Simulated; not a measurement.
Ti₃AlN

Input file:

```
crystal:
  lattice:
    - [4.0862844527, 0.0, 0.0]
    - [0.0, 4.0862844527, 0.0]
    - [0.0, 0.0, 3.9024016524]
  atoms:
    - { symbol: Ti, position: [0.5, 0.0, 0.5] }
    - { symbol: Ti, position: [0.5, 0.5, 0.0] }
    - { symbol: Ti, position: [0.0, 0.5, 0.5] }
    - { symbol: Al, position: [0.0, 0.0, 0.0] }
    - { symbol: "N", position: [0.5, 0.5, 0.5] }
basis:
  ecutwfc: 420
kpoints:
  mp_grid: { grid: [10, 10, 10] }
hamiltonian:
  xc: pbesol
scf:
  occupations: { method: gaussian, width: 0.1 }
output:
  forces: true
  stress: true
  eigenvalues: true
  write_density: true
  write_potential: true
  elf: true
  volumetric_format: npy
```

Launched as:

```sh
dft run input.yaml --threads 1 --pin off --max-ram 2560MiB --backend cpu --events-out ev --progress --plain --runs-dir out
```

Below, planes, directions and counts refer to the conventional cell (a = 4.09 Å, b = 4.09 Å, c = 3.90 Å, α = 90.00°, β = 90.00°, γ = 90.00°).

Space group P4/mmm; a structure from a database of computed crystals, not necessarily the ambient phase; changed on purpose from its base cell (strain along c alone, the other axes held, atoms relaxed: -4.5 %); computed pressure about 9 GPa in this cell; computed without spin polarisation.

All numbers below come from DFT PBEsol, scalar-relativistic, plane waves, PAW.

> What can the converged valence pseudo-density and electron localisation function tell about the bonding?

Ti–Al (2.83 Å): the density is about 0.21 e/Å³ at the midpoint; the ELF is about 0.40 at the midpoint.
Ti–N (2.04 Å): ρ is about 0.57 e/Å³ halfway; the ELF peaks at about 0.80 in the valence shell of N, 0.6 Å from its nucleus, and is about 0.15 at the midpoint; no shared electron pair shows on this line.

> Metal or insulator at this level of theory?

It has no gap at the Fermi level in this calculation; for some compounds with open d or f shells that is a failure of the functional, or of the magnetic order tried, and not a property.

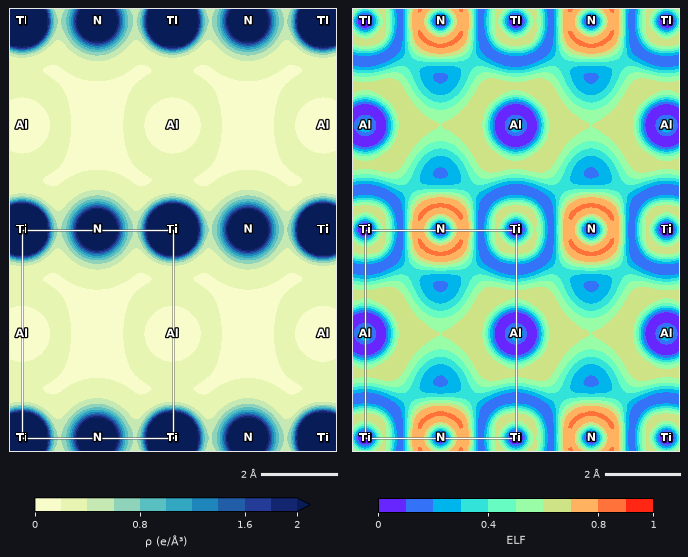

Computed valence pseudo-density and electron localisation function on the (101̄) plane of the conventional cell, in this order. 

Time and hardware: the PBEsol single point behind this (5 atoms in its input) took 19 s (wall time) on one thread of Arm Neoverse V1, with a peak memory of 0.44 GiB. The host was shared with other jobs. The program was a development build.
